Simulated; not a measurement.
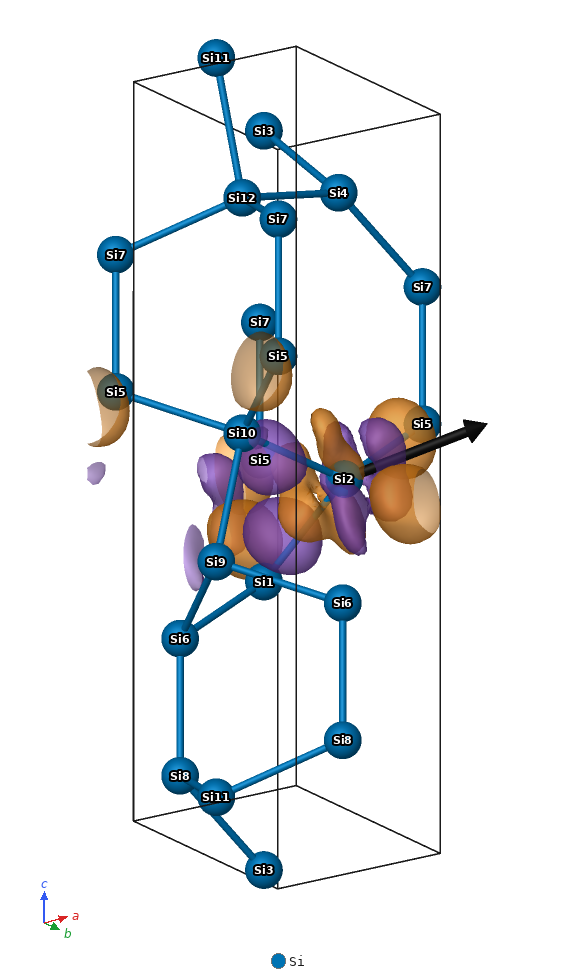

Figure 1: Si. Si2 was moved by 0.10 Å roughly along [2 1 0] in the axes of the cell drawn (arrow, not to scale). Change of the density less the rigid motion of the neutral atom's own density: orange surfaces at +0.006 and purple ones at −0.006 e/Å³, in the cell of the calculation (origin moved) seen at an oblique angle.

Space group Cmcm. This isn't the usual form at ambient conditions. The cell comes from a database of computed structures, not from a measurement.

Level of theory: DFT PBE, scalar-relativistic, plane waves, PAW.

The plotted fields are those of the smooth pseudo-waves, so they aren't physical inside the PAW spheres.

> Describe the electronic response.

About 0.09 e is rearranged in the cell. Outside the cores the largest gain, 0.02 e/Å³, lies 1.1 Å from a silicon nucleus, and the largest loss, 0.03 e/Å³, lies 1.0 Å from a silicon nucleus.

> How much does the computed force on the atom change?

The force on it changes by 1.17 eV/Å along the move, against it: a stiffness of about 12 eV/Å² for this sublattice shift.

Run times: 93 s (moved atom) and 61 s (base cell), on 2 threads of AMD EPYC 9R45 96-Core Processor (Zen 5), with other jobs on the host.
